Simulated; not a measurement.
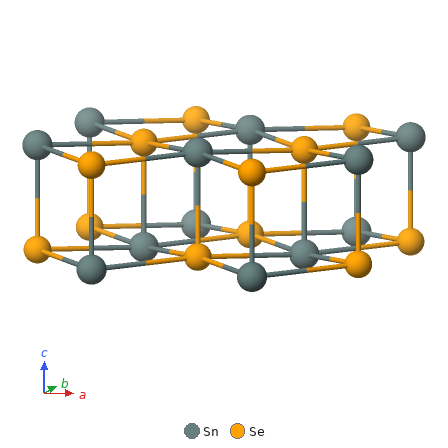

System: SnSe, space group P4/nmm (No. 129). The picture shows the slab (repeated in the plane, vacuum cut away).

The given structure:
```xyz
4
Lattice="4.2853 0.0000 0.0000 0.0000 4.2853 0.0000 0.0000 0.0000 10.9907" Properties=species:S:1:pos:R:3 pbc="T T T"
Sn    2.1427    0.0000    4.0911
Sn    0.0000    2.1427    6.8996
Se    2.1427    0.0000    6.7707
Se    0.0000    2.1427    4.2200
```

Computed with an electronic-structure code: all atoms of one element of a crystal moved along a line, all else fixed, by plane-wave density functional theory with PAW datasets, free energies less that of the undisturbed cell; scalar-relativistic. Level: r2SCAN, no spin polarisation.

- wave cutoff: 500 eV
- k mesh: 6×6×4
- occupations: Gaussian
- smearing width: 0.05 eV
- k shift: (0, 0, 0) (mesh steps)
- start: as given
- moved element: Sn
- direction: (0, 0, 1) (Cartesian unit vector)

The points at displacement −0.075, −0.025, 0.05 and 0.1 follow from computed ones by symmetry.

Describe the result: the energy change against displacement. The displacement takes the values −0.1000, −0.0750, −0.0500, −0.0250, 0.0000, 0.0125, 0.0250, 0.0375, 0.0500, 0.0625, 0.0750, 0.0875, 0.1000 Å.

The energy rises on both sides of the starting structure, which is therefore the lowest of these points. The energy change is 0.0719 eV/cell at displacement −0.1000 Å and 0.0719 eV/cell at 0.1000 Å; the lowest computed point is at displacement 0.0000 Å (0.0000 eV/cell), and no other minimum shows. The harmonic force constant k (E = k x²/2 near the start) is 14.3 eV/Å².

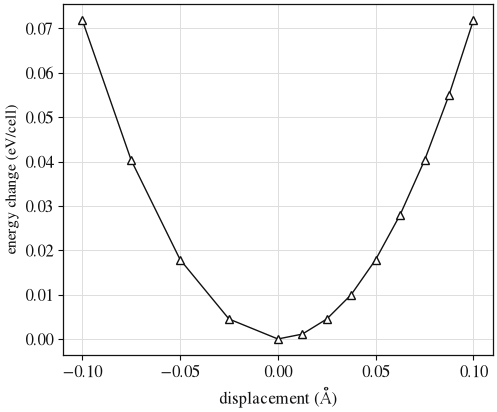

Limits of the calculation: reference crystal is not relaxed.

Timing: 8 of the runs behind this (r2SCAN single point; inputs of 4 atoms) took 9.3 to 16 s of wall time each (median 9.6 s), on one thread of AMD EPYC 9R45 (Zen 5) or Intel Xeon 6975P-C (Granite Rapids). Launch command: `dft run input.yaml --threads 1 --pin off --max-ram 2560MiB --backend cpu --events-out ev --progress --plain --runs-dir out`. The hosts were shared, and the program was a development build.
